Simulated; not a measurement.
**GaSb: band-structure calculation (part 2 of 2)**

GaSb (F-43m, 2 atoms in the cell); DFT, HSE06, plane waves, PAW, no spin polarisation; cutoff 420 eV, 6×6×6 k-mesh, Fermi–Dirac smearing of 0.02 eV. The structure derives from an entry of the Crystallography Open Database. The geometry comes from this level: r2SCAN.

Geometry of the input (Å; fractional positions):
```
0.0000  3.0659  3.0659
3.0659  0.0000  3.0659
3.0659  3.0659  0.0000
Ga 0.0000  0.0000  0.0000
Sb 0.2500  0.2500  0.2500
```

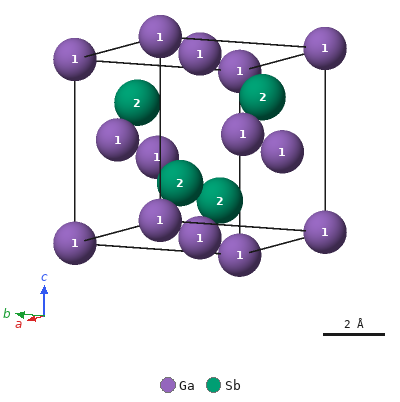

The structure (spheres-only view of the cell 4 times as large as that of the calculation, set on its symmetry axes, seen at an oblique angle; atoms are numbered from 1 in the order of the input).

### Output, continued
```
--- Per-component energies (eV) ---
  E_band       = -325.467950
  E_kinetic    = 321.724353
  E_local      = -3926.282330  (includes V_loc(G=0)·N_el)
  E_nonlocal   = 788.554536
  E_hartree    = 1811.389952
  E_xc         = -166.219248
  E_vxc        = -123.508600  (∫ρ·V_xc dr)
  E_exx        = -88.664663  (= α·E_x^exact, valence–valence)
  E_paw        = -6524.978077  (= ΣΔE_a)
  E_vpaw       = -831.406860  (= ΣTr[D̂ρ^β])
  E_aug_tail   = -0.000122  (compensation charges beyond the density's cutoff)
  E_ewald      = -2488.318735
  E_core_change = 0.137557  (= ΣΔE_core)
  E_smearing   = -0.000000  (= −TS)
  E_closure    = -0.000007  (closes the sum)
  Σ components = -10272.656785   (vs F -10272.656785, Δ=-1.82e-12)
--- Forces (eV/Å), atoms counted from 1 ---
  atom   1  Ga     0.00000000    -0.00000000     0.00000000
  atom   2  Sb    -0.00000000    -0.00000000    -0.00000000
  max |Σ_I F_I| component: 1.62e-17 eV/Å
--- Stress (GPa, compression-positive) ---
        0.183719       0.000000      -0.000000
        0.000000       0.183719       0.000000
       -0.000000       0.000000       0.183719
  P = ⅓ Tr σ = 0.1837 GPa (1.837 kbar)
--- Band table (eV; the first three rows and the last of 16) ---
  k-point 0: bands = ["-23.7011", "-23.7011", "-23.7011", "-23.6773", "-23.6773", "-10.4359", "-10.4359", "-10.4359", "-10.3856", "-10.3856", "-5.2785", "7.2847", "7.2847", "7.2847", "8.0562", "10.7217", "10.7217", "10.7217"]
  k-point 1: bands = ["-23.7009", "-23.7004", "-23.7004", "-23.6771", "-23.6771", "-10.4405", "-10.4331", "-10.4331", "-10.3860", "-10.3860", "-4.9691", "4.5186", "6.8664", "6.8664", "8.9473", "11.2937", "11.2937", "11.9577"]
  k-point 2: bands = ["-23.7005", "-23.6990", "-23.6990", "-23.6766", "-23.6766", "-10.4498", "-10.4279", "-10.4279", "-10.3864", "-10.3864", "-4.1405", "1.7335", "6.2796", "6.2796", "8.4969", "11.7597", "11.7597", "14.5949"]
  k-point 15: bands = ["-23.7019", "-23.6971", "-23.6949", "-23.6780", "-23.6748", "-10.4658", "-10.4177", "-10.4146", "-10.3927", "-10.3855", "-2.5291", "0.0328", "3.8667", "4.0652", "10.5044", "10.7340", "14.2338", "14.2748"]
```

### File bands.tsv
```
# k_distance	band_0	band_1	band_2	band_3	band_4	band_5	band_6	band_7	band_8	band_9	band_10	band_11	band_12	band_13	band_14	band_15	band_16	band_17
# fermi_ev = 7.681417
# lock_threshold_ev = 1e-6
# [0, 0, 0] at k_distance = 0.000000
# [-0.5, -0.5, 0] at k_distance = 1.024694
# [-0.375, -0.375, 0.25] at k_distance = 1.386978
# [-0.375, 0, 0.375] at k_distance = 2.014472
# [0, 0, 0.5] at k_distance = 2.641966
# [-0.5, -0.25, 0.25] at k_distance = 3.366534
# levels_relative_to = fermi_ev
# free_energy_ev = -10272.656785
# largest_residual_norms_ev = 2.850e-4 3.364e-4 3.294e-4 2.495e-4 9.168e-5 9.307e-4 6.193e-4 9.309e-4 6.817e-4 1.418e-3 3.054e-4 5.355e-4 7.305e-4 6.688e-4 8.406e-4 7.401e-4 1.480e-3 1.224e-3
0.000000	-31.382563	-31.382563	-31.382563	-31.358696	-31.358696	-18.117280	-18.117280	-18.117280	-18.067037	-18.067037	-12.959949	-0.396733	-0.396733	-0.396733	0.374761	3.040310	3.040310	3.040310
1.024694	-31.385516	-31.376316	-31.376316	-31.360246	-31.355447	-18.151188	-18.094557	-18.094557	-18.077580	-18.065034	-10.246288	-7.764057	-3.169838	-3.169838	1.048904	1.379774	9.445663	9.445663
1.386978	-31.383336	-31.377845	-31.377251	-31.359263	-31.356398	-18.146290	-18.099053	-18.097740	-18.073595	-18.066891	-10.320130	-7.556978	-4.276226	-2.751019	1.576574	4.202323	7.176200	7.385161
2.014472	-31.383336	-31.377845	-31.377251	-31.359263	-31.356398	-18.146290	-18.099053	-18.097740	-18.073595	-18.066891	-10.320130	-7.556978	-4.276226	-2.751019	1.576574	4.202323	7.176200	7.385161
2.641966	-31.381678	-31.379760	-31.379760	-31.357734	-31.357734	-18.135929	-18.107064	-18.107064	-18.067698	-18.067698	-11.166456	-7.286197	-1.631104	-1.631104	0.610265	4.045655	4.045655	6.831225
3.366534	-31.381881	-31.379966	-31.376310	-31.359046	-31.356614	-18.145772	-18.100790	-18.096430	-18.072478	-18.067976	-10.198273	-7.606264	-3.995968	-3.741407	4.092674	4.559916	4.839677	5.065399
```

### File rho_z.tsv
```
# z_ang	rho[e/angstrom^3]
# format = dft-planar-average/11
# lattice	0.000000000	3.065884823	3.065884823
# lattice	3.065884823	0.000000000	3.065884823
# lattice	3.065884823	3.065884823	0.000000000
# sites	2
# site	31	0.000000000	0.000000000	0.000000000
# site	51	1.532942411	1.532942411	1.532942411
0.000000	1.208248e0
0.144527	1.117740e0
0.289054	8.867986e-1
0.433582	7.107710e-1
0.578109	6.830472e-1
0.722636	7.756702e-1
0.867163	9.069976e-1
1.011690	9.901902e-1
1.156218	9.682022e-1
1.300745	8.385067e-1
1.445272	6.489196e-1
1.589799	4.620895e-1
1.734326	3.181180e-1
1.878854	2.244716e-1
2.023381	1.685005e-1
2.167908	1.345355e-1
2.312435	1.124967e-1
2.456962	9.742952e-2
2.601490	8.748868e-2
2.746017	8.180858e-2
2.890544	7.991066e-2
3.035071	8.220873e-2
3.179598	8.957021e-2
3.324126	1.041133e-1
3.468653	1.296846e-1
3.613180	1.756594e-1
3.757707	2.668791e-1
3.902234	4.453512e-1
4.046762	7.321888e-1
4.191289	1.046505e0
```

### File v_z.tsv
```
# z_ang	v_es[eV]	v_tot[eV]
# format = dft-planar-average/11
# xc	hse06
# density_cutoff_ev	1680
# datasets	Ga=:simpson_from_first_knot:soft:fock:shift=0	Sb=:simpson_from_first_knot:soft:fock:shift=0
# lattice	0.000000000	3.065884823	3.065884823
# lattice	3.065884823	0.000000000	3.065884823
# lattice	3.065884823	3.065884823	0.000000000
# sites	2
# site	31	0.000000000	0.000000000	0.000000000
# site	51	1.532942411	1.532942411	1.532942411
0.000000	2.375478e0	-6.244885e0
0.144527	1.487653e0	-7.396958e0
0.289054	7.720064e-1	-8.326599e0
0.433582	3.183166e-1	-8.938614e0
0.578109	1.657970e-1	-9.176631e0
0.722636	3.184682e-1	-9.027262e0
0.867163	7.452712e-1	-8.530497e0
1.011690	1.352163e0	-7.785030e0
1.156218	1.994709e0	-6.930006e0
1.300745	2.587557e0	-6.053941e0
1.445272	3.188019e0	-5.106180e0
1.589799	3.875574e0	-4.009947e0
1.734326	4.687122e0	-2.742838e0
1.878854	5.637869e0	-1.328627e0
2.023381	6.697485e0	1.540376e-1
2.167908	7.775741e0	1.585151e0
2.312435	8.730888e0	2.814752e0
2.456962	9.436042e0	3.720993e0
2.601490	9.852162e0	4.275167e0
2.746017	1.002338e1	4.516704e0
2.890544	9.984408e0	4.475365e0
3.035071	9.741438e0	4.177247e0
3.179598	9.256756e0	3.587897e0
3.324126	8.506344e0	2.644576e0
3.468653	7.594031e0	1.419389e0
3.613180	6.664674e0	7.214997e-2
3.757707	5.795399e0	-1.263324e0
3.902234	4.986298e0	-2.527247e0
4.046762	4.180632e0	-3.749736e0
4.191289	3.307400e0	-4.994530e0
```

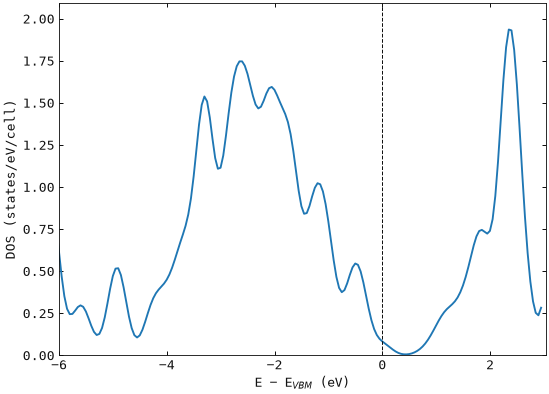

Density of states (the curve is built from the levels of the k mesh with Gaussians 0.4 eV wide, which also blur the band edges), with energies from the valence-band top. There is a gap of 0.77 eV on the k-point mesh. Small ripples come from the finite k-point mesh.

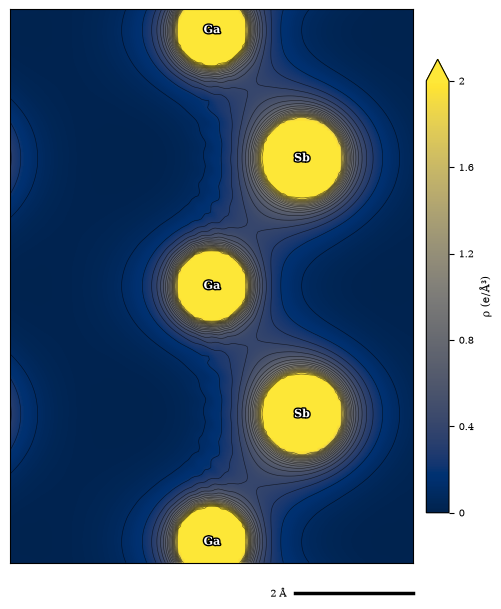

Valence pseudo-density on the (011) plane of the conventional cell. Atoms in the plane: Ga and Sb. Ga–Sb (2.66 Å): ρ at the midpoint is about 0.43 e/Å³. Away from the nuclei the density in this plane falls to 0.01 e/Å³ at its lowest. In a PAW calculation such maps are meaningful between the atoms, not at the nuclei.

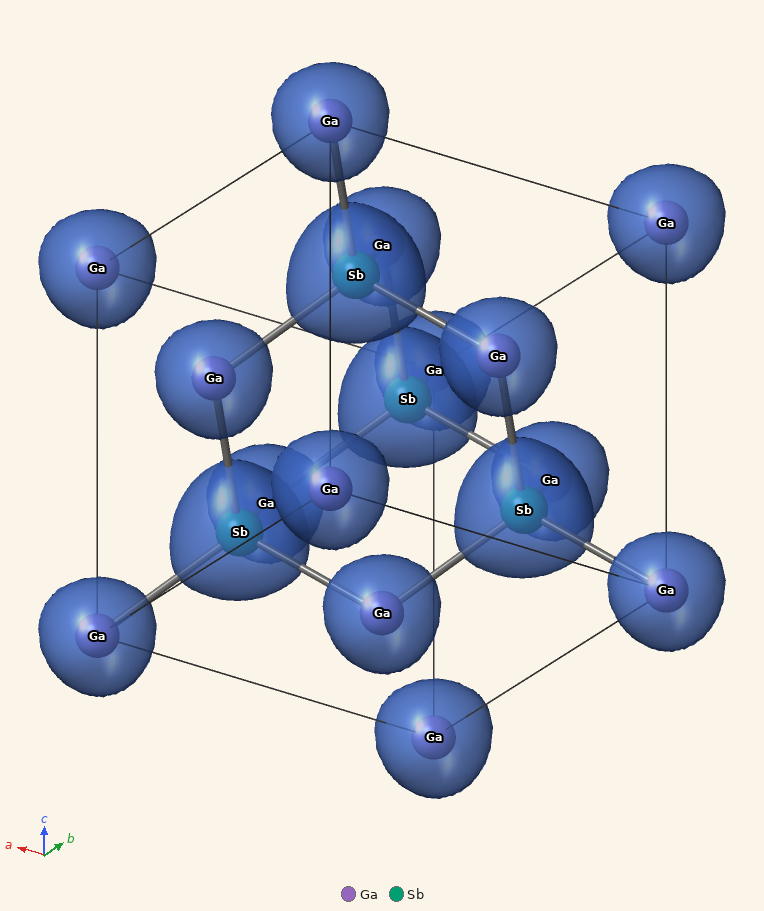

Isosurface of the valence charge density (pseudo) at 0.5 e/Å³ (blue), seen at an oblique angle. Sticks mark near contacts. The outline is the cell set on symmetry axes. At this value the density breaks into separate islands; it holds about 75 % of the electrons treated as valence (semicore included). It is pinched off along the Ga–Sb (2.66 Å) contacts. On the grid the lowest density along these lines, outside the cores, is 0.41 e/Å³ (Ga–Sb, 2.66 Å).

Timing: the HSE06 single point behind this (2 atoms in its input) needed 2.6 min on 2 threads (processor not recorded). Command: `dft run input.yaml --threads 2 --pin off --max-ram 2211MiB --backend cpu --events-out ev --progress --plain --runs-dir out`. The program was a development build.
